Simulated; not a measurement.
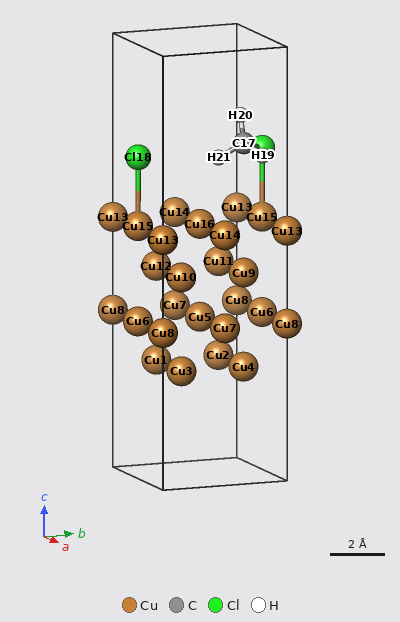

Figure 1. The structure as given in the input (ball-and-stick view of the cell of the calculation, with the vacuum cut short, seen slightly off an axis; bonded neighbours outside the cell are drawn too; atoms are numbered from 1 in the order of the input). An atom can appear more than once, as a periodic image.

## Cu₁₆H₃CCl: single-point calculation (part 1 of 2)

Cu₁₆H₃CCl (slab, 21 atoms in the cell), computed with DFT PBE+D3(BJ), scalar-relativistic, plane waves, PAW, no spin polarisation.

The structure derives from an entry of the Crystallography Open Database. It belongs to a series of runs on one base structure; here: the whole at its places in the relaxed adsorbed structure. Figures and captions count atoms from 1; the log counts them from 0 in places.

## What the program printed
```
Engine: dft, x86_64-unknown-linux-gnu
Pseudopotentials: kind: paw
Pseudopotential: Cu, paw, valence charge 19, recommended cutoff 420 eV (normal), Cu.paw
Pseudopotential: C, paw, valence charge 4, recommended cutoff 420 eV (normal), C.paw
Pseudopotential: Cl, paw, valence charge 7, recommended cutoff 420 eV (normal), Cl.paw
Pseudopotential: H, paw, valence charge 1, recommended cutoff 420 eV (normal), H.paw
Functional definition: PBE
  parameter kappa = 0.804
  parameter beta = 0.06672455060314922
  exchange = pbe_x(kappa = kappa, mu = beta*pi^2/3)
  correlation = pbe_c(beta = beta)
Crystal: 21 atoms, lattice volume = 638.702 Å³
Basis set: ecut = 420 eV, 12489 PW (Γ), exchange–correlation on 72×72×360 points (8 copies of the dense FFT grid, shifted against one another)
Bands: 191, of which v1, the nominal top of the filled ones, is band 159 counted from 1 (158 counted from 0)
Symmetry: 1 space group operations
Space group: P1 (ITA 1), of the structure as read, at distance tolerance 8.6e-5 Å
k-points: 10 of 16 (time reversal used)
Non-local potential: Cu, projectors of the file, l = 0: 3, l = 1: 2, l = 2: 3, l = 3: 1
Non-local potential: C, projectors of the file, l = 0: 2, l = 1: 2, l = 2: 1
Non-local potential: Cl, projectors of the file, l = 0: 2, l = 1: 2, l = 2: 2
Non-local potential: H, projectors of the file, l = 0: 2, l = 1: 1
PAW form: soft (Blöchl's): semilocal exchange-correlation on the pseudo side does not see the compensation charge
PAW one-centre angular grid: Cu, 590 points (default); XC on 64 Gauss nodes
PAW one-centre angular grid: C, 110 points (default); XC on 64 Gauss nodes
PAW one-centre angular grid: Cl, 110 points (default); XC on 64 Gauss nodes
PAW one-centre angular grid: H, 110 points (default); XC on 64 Gauss nodes
Initial density: superposition of atomic densities (neutral atoms: chi_scale 0, normalization atom), corrected by the library's trained network
Initial wavefunctions: pseudopotential atomic-orbital guess
Functional: x = pbe(κ = 0.804, μ = 0.2195149727645171), c = pbe(β = 0.06672455060314922)
SCF iter   1: F=—  HF=-107384.330030 eV  |F-HF|=—  |Δ(HF+E_count)|=         —  Δρ=2.39e-3  dr2=1.68e-1  ethr=1.77e-3  p=0.092 e·Å  D=2.61e-2 V/Å  ΔV_dip=-0.66 eV  dr2_dipole=4.68e-2  V_vac-E_F(+/−)=3.74/4.39 eV  ⟨swp⟩=6.6  Hψ=7681  notcnv=0  defer=141
efield: sawtooth ramp at fractional position 0.9896 (placed from the atoms, in the widest stretch of the axis that holds none; the zero of the levels goes with the place), width 0.0400; the density the first Hamiltonian is built on has a dipole p = 0.092 e·Å; the dipole correction subtracts the counter field D = 2.61e-2 V/Å, which shifts the + side's vacuum level by -0.66 eV against the − side's; the planar-averaged density in the ramp window peaks in size at 5.4e-5 e/Å³
preconditioner: auto → LDOS  [insulator: Δε(μ)=0.119 eV  Ē_g=8.089 eV  σ=0.100 eV  W_gap=0.59  n_scr=138 (ndim 8)  ℏωp=20.3 eV  f_vac=0.597  D(μ)=6.05/eV (n_scr^D=22)  ε∞_Penn≈7.3  β→1.0]
SCF iter   2: F=—  HF=-107384.344744 eV  |F-HF|=—  |Δ(HF+E_count)|=   1.47e-2  Δρ=3.43e-3  dr2=1.16e-1  ethr=5.29e-5  p=0.284 e·Å  D=8.04e-2 V/Å  ΔV_dip=-2.02 eV  dr2_dipole=3.86e-2  V_vac-E_F(+/−)=2.66/4.69 eV  ⟨swp⟩=2.1  Hψ=3227  notcnv=0  defer=234
SCF iter   3: F=—  HF=-107384.329396 eV  |F-HF|=—  |Δ(HF+E_count)|=   1.53e-2  Δρ=2.83e-3  dr2=3.41e-2  ethr=3.65e-5  p=0.205 e·Å  D=5.81e-2 V/Å  ΔV_dip=-1.46 eV  dr2_dipole=6.24e-4  V_vac-E_F(+/−)=3.03/4.49 eV  ⟨swp⟩=2.2  Hψ=3050  notcnv=0  defer=228
SCF iter   4: F=—  HF=-107384.322632 eV  |F-HF|=—  |Δ(HF+E_count)|=   6.76e-3  Δρ=6.62e-4  dr2=3.30e-3  ethr=1.07e-5  p=0.210 e·Å  D=5.95e-2 V/Å  ΔV_dip=-1.50 eV  dr2_dipole=3.13e-4  V_vac-E_F(+/−)=3.03/4.52 eV  ⟨swp⟩=2.0  Hψ=2727  notcnv=0  defer=221
SCF iter   5: F=—  HF=-107384.322403 eV  |F-HF|=—  |Δ(HF+E_count)|=   2.29e-4  Δρ=2.68e-4  dr2=6.67e-4  ethr=1.04e-6  p=0.216 e·Å  D=6.11e-2 V/Å  ΔV_dip=-1.54 eV  dr2_dipole=3.25e-6  V_vac-E_F(+/−)=2.99/4.52 eV  ⟨swp⟩=2.0  Hψ=2600  notcnv=0  defer=221
SCF iter   6: F=—  HF=-107384.322411 eV  |F-HF|=—  |Δ(HF+E_count)|=   8.32e-6  Δρ=2.14e-4  dr2=1.93e-4  ethr=2.10e-7  p=0.216 e·Å  D=6.12e-2 V/Å  ΔV_dip=-1.54 eV  dr2_dipole=1.55e-7  V_vac-E_F(+/−)=2.99/4.53 eV  ⟨swp⟩=2.0  Hψ=2587  notcnv=0  defer=221
SCF iter   7: F=—  HF=-107384.322440 eV  |F-HF|=—  |Δ(HF+E_count)|=   2.91e-5  Δρ=6.60e-5  dr2=2.86e-5  ethr=6.06e-8  p=0.216 e·Å  D=6.12e-2 V/Å  ΔV_dip=-1.54 eV  dr2_dipole=4.88e-9  V_vac-E_F(+/−)=2.99/4.53 eV  ⟨swp⟩=2.0  Hψ=2806  notcnv=0  defer=221
SCF iter   8: F=—  HF=-107384.322594 eV  |F-HF|=—  |Δ(HF+E_count)|=   1.53e-4  Δρ=2.60e-5  dr2=4.19e-6  ethr=8.99e-9  p=0.216 e·Å  D=6.11e-2 V/Å  ΔV_dip=-1.54 eV  dr2_dipole=1.64e-7  V_vac-E_F(+/−)=2.99/4.53 eV  ⟨swp⟩=2.2  Hψ=2713  notcnv=0  defer=217
SCF iter   9: F=—  HF=-107384.322601 eV  |F-HF|=—  |Δ(HF+E_count)|=   6.75e-6  Δρ=7.98e-6  dr2=5.95e-7  ethr=1.32e-9  p=0.215 e·Å  D=6.10e-2 V/Å  ΔV_dip=-1.53 eV  dr2_dipole=9.23e-8  V_vac-E_F(+/−)=2.99/4.53 eV  ⟨swp⟩=2.0  Hψ=2592  notcnv=0  defer=217
SCF iter  10: F=—  HF=-107384.322602 eV  |F-HF|=—  |Δ(HF+E_count)|=   1.63e-6  Δρ=7.39e-6  dr2=4.11e-7  ethr=1.87e-10  p=0.215 e·Å  D=6.10e-2 V/Å  ΔV_dip=-1.53 eV  dr2_dipole=2.49e-8  V_vac-E_F(+/−)=2.99/4.53 eV  ⟨swp⟩=2.1  Hψ=2595  notcnv=0  defer=217
SCF iter  11: F=-107384.322603 eV  HF=-107384.322603 eV  |F-HF|=1.38e-7  |Δ(HF+E_count)|=   3.99e-7  Δρ=1.89e-6  dr2=4.11e-8  ethr=3.14e-11  p=0.215 e·Å  D=6.10e-2 V/Å  ΔV_dip=-1.53 eV  dr2_dipole=6.66e-9  V_vac-E_F(+/−)=2.99/4.53 eV  ⟨swp⟩=19.0  Hψ=12010  notcnv=0
SCF 1 converged in 11 iterations: F = -107384.322603 eV  dr2 = 4.11e-8
  greatest PAW one-centre occupation: 1.000 electrons in one spin orbital (limit 2), on the Cu atom at site 14 (counted from 0), in its partial waves of l = 0
```

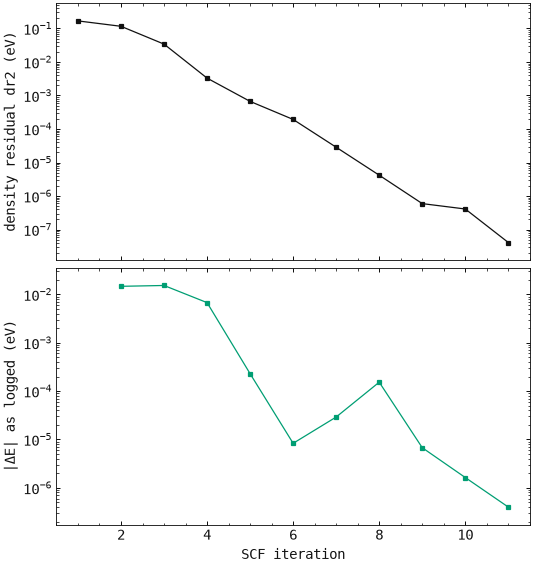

Figure 2. Convergence of the self-consistent field: density residual dr2 and size of the energy change against the SCF iteration. The residual falls at every step.

```
SCF converged after 11 iterations
Free energy (F): -107384.322603 eV
Harris-Foulkes:  -107384.322603 eV  (|F-HF|=1.38e-7)
Internal energy: -107384.286054 eV  (E = F + TS)
E sigma→0 (E₀):  -107384.304328 eV
Entropy (-TS):   -0.036549 eV (-1.740 meV/atom)
Fermi energy:    2.974291 eV
Dipole field:    D = 0.060956 V/Å  (p = 0.215156 e·Å, saw-weighted, corrected)
Work function:   Φ+ = 2.9923 eV   Φ− = 4.5254 eV
Levels:          The Fermi level and band energies are counted from a zero that moves with the ramp; work functions are not
--- Per-component energies (eV) ---
  E_band       = -9989.588451
  E_kinetic    = 5091.481168
  E_local      = -785810.226315  (includes V_loc(G=0)·N_el)
  E_nonlocal   = 6318.304641
  E_hartree    = 386848.912658
  E_xc         = -1607.284724
  E_vxc        = -2054.581415  (∫ρ·V_xc dr)
  E_paw        = -27384.508415  (= ΣΔE_a)
  E_vpaw       = -7268.892226  (= ΣTr[D̂ρ^β])
  E_aug_tail   = 0.000220  (compensation charges beyond the density's cutoff)
  E_efield     = 0.006558  (sawtooth field / dipole correction)
  E_vefield    = 36.495437  (∫n·V_field dr)
  E_ewald      = 309166.265984
  E_disp       = -7.237828  (pairwise vdW)
  E_smearing   = -0.036549  (= −TS)
  E_closure    = -0.000000  (closes the sum)
  Σ components = -107384.322603   (vs F -107384.322603, Δ=0.00e0)
--- Forces (eV/Å), atoms counted from 1 ---
  atom   1  Cu     0.01765114    -0.01801391     0.06140479
  atom   2  Cu     0.01759612     0.01801484     0.06381622
  atom   3  Cu    -0.01760238    -0.01791894     0.06440590
  atom   4  Cu    -0.01771066     0.01803537     0.06181988
  atom   5  Cu     0.00285741     0.00625536    -0.06567240
  atom   6  Cu     0.00582443    -0.00609268    -0.10978744
  atom   7  Cu    -0.00317618     0.00374948    -0.00710711
  atom   8  Cu    -0.00589711    -0.00337129    -0.06888876
  atom   9  Cu    -0.00022940    -0.00016593    -0.00004324
  atom  10  Cu    -0.00019238    -0.00004987    -0.00003966
  atom  11  Cu     0.00021852     0.00001189    -0.00014941
  atom  12  Cu     0.00018096    -0.00009705     0.00038074
  atom  13  Cu     0.00003071    -0.00020049    -0.00051458
  atom  14  Cu     0.00092586     0.00024156    -0.00009619
  atom  15  Cu    -0.00096762    -0.00088249    -0.00002009
  atom  16  Cu     0.00035346     0.00038340     0.00107067
  atom  17  C      0.01305958    -0.01504989     0.00691153
  atom  18  Cl    -0.00106251     0.00108270    -0.00050647
  atom  19  H     -0.02385335    -0.01035347     0.00710367
  atom  20  H      0.00410508     0.00200787    -0.03083333
  atom  21  H      0.00789759     0.02240509     0.01687514
  max |Σ_I F_I| component: 1.30e-4 eV/Å
--- Band table (eV; the first three rows and the last of 10) ---
  k-point 0: bands = ["-109.7186", "-109.7096", "-109.7061", "-109.6996", "-109.6987", "-109.6977", "-109.6946", "-109.6923", "-109.3393", "-109.2917", "-109.2682", "-109.2618", "-109.2354", "-109.2308", "-109.2286", "-109.2240", "-67.1290", "-67.1280", "-67.1279", "-67.1247", "-67.1245", "-67.1230", "-67.1017", "-67.0955", "-67.0946", "-67.0684", "-67.0630", "-67.0609", "-67.0594", "-67.0564", "-67.0557", "-67.0539", "-67.0512", "-67.0462", "-67.0436", "-67.0433", "-67.0432", "-67.0378", "-67.0374", "-67.0366",
      "-66.7432", "-66.7343", "-66.7087", "-66.7057", "-66.7043", "-66.6598", "-66.6598", "-66.6543", "-66.6542", "-66.6456", "-66.6429", "-66.6414", "-66.6372", "-66.6347", "-66.6249", "-66.6175", "-66.5941", "-66.5941", "-66.5892", "-66.5892", "-66.5867", "-66.5824", "-66.5800", "-66.5765", "-15.2707", "-10.3903", "-6.0924", "-4.8829", "-4.3838", "-4.3629", "-4.1851", "-2.4020", "-2.1336", "-2.1299", "-2.1154", "-2.1147", "-1.9799", "-1.8435", "-1.8252", "-1.7198",
      "-1.5346", "-1.4505", "-1.4080", "-1.3943", "-1.3934", "-1.3855", "-1.3733", "-1.2404", "-1.0648", "-1.0090", "-0.9522", "-0.7146", "-0.7119", "-0.3631", "-0.3569", "-0.3549", "-0.3546", "-0.3513", "-0.1658", "-0.1305", "-0.1187", "-0.1156", "-0.1122", "0.0200", "0.0245", "0.0250", "0.0327", "0.0697", "0.0705", "0.1023", "0.1290", "0.1412", "0.1420", "0.3213", "0.3250", "0.5011", "0.5152", "0.5165", "0.5337", "0.5397",
      "0.5824", "0.5835", "0.5900", "0.8320", "0.8407", "0.9872", "0.9996", "1.0685", "1.0724", "1.0766", "1.0902", "1.1327", "1.1478", "1.1608", "1.1635", "1.1904", "1.1963", "1.2000", "1.2310", "1.2316", "1.3146", "1.3483", "1.3763", "1.3785", "1.4036", "1.4132", "1.4632", "1.4799", "1.4810", "1.4954", "1.4956", "1.5128", "1.8546", "1.9146", "2.5443", "2.5808", "2.6202", "2.6307", "2.7089", "2.8733",
      "2.9229", "2.9474", "2.9495", "4.1100", "5.2519", "5.4693", "5.4811", "5.9410", "6.1343", "6.4313", "6.4325", "6.5736", "6.6713", "7.4205", "7.6063", "7.6858", "7.7173", "8.4910", "8.8174", "8.9891", "9.0730", "9.1178", "9.5101", "9.6810", "10.0803", "10.4355", "10.5426", "10.6366", "10.6792", "10.7082", "10.7516"]
```

Time and hardware: the PBE+D3(BJ) single point behind this (21 atoms in its input) needed 15 s (wall time) on 4 threads of AMD EPYC 9R45 (Zen 5), with a peak memory of 2.7 GiB. The command was `dft run input.yaml --threads 4 --pin off --max-ram 10240MiB --backend cpu --events-out ev --progress --plain --runs-dir out`. The host was shared with other jobs. The program was a development build.
